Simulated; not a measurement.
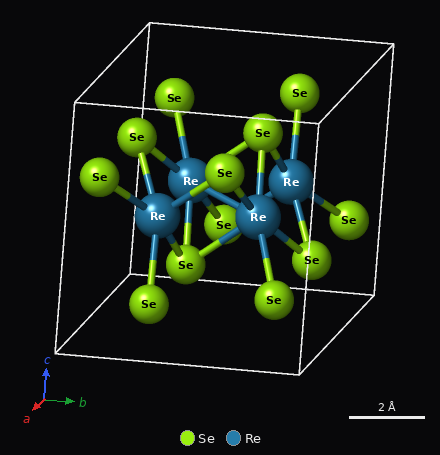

Figure: ball-and-stick view slightly off an axis. The frame is the conventional unit cell; atoms at its boundary are shown with their periodic copies.

Unit-cell dimensions: a = 6.649 Å, b = 6.764 Å, c = 6.776 Å, α = 91.82°, β = 104.90°, γ = 118.94°.

Bond cut-offs: Re–Re up to 2.78 Å, Re–Se up to 3.07 Å (cut-off distances).

Formula?

Answer. ReSe2. The cell holds 4 Re, 8 Se, counting shared atoms by their share.

Which of the 230 space groups is it?

Answer. P-1 (No. 2).

Describe the environment of the Se atoms.

Answer. Each Se has three Re in a trigonal pyramidal arrangement at about 2.4 to 2.7 Å.

Describe the bonded network.

Answer. The contacts within bonding distance build ReSe2 layers parallel to (001).

Note that this is a structure as deposited in the Crystallography Open Database, scaled to 102.2 % of the listed volume, and that it hasn't been relaxed. An electronic-structure calculation with the program was run on it.

At this level of theory the cell isn't at rest (compressed, at 4 GPa and force components up to 2.2 eV/Å), so its distances can differ from those at equilibrium, the more so the softer the solid.

Cost: the run behind this (12 atoms in its input) needed 8.1 s of wall time on 2 threads (processor not recorded). The program was a development build.
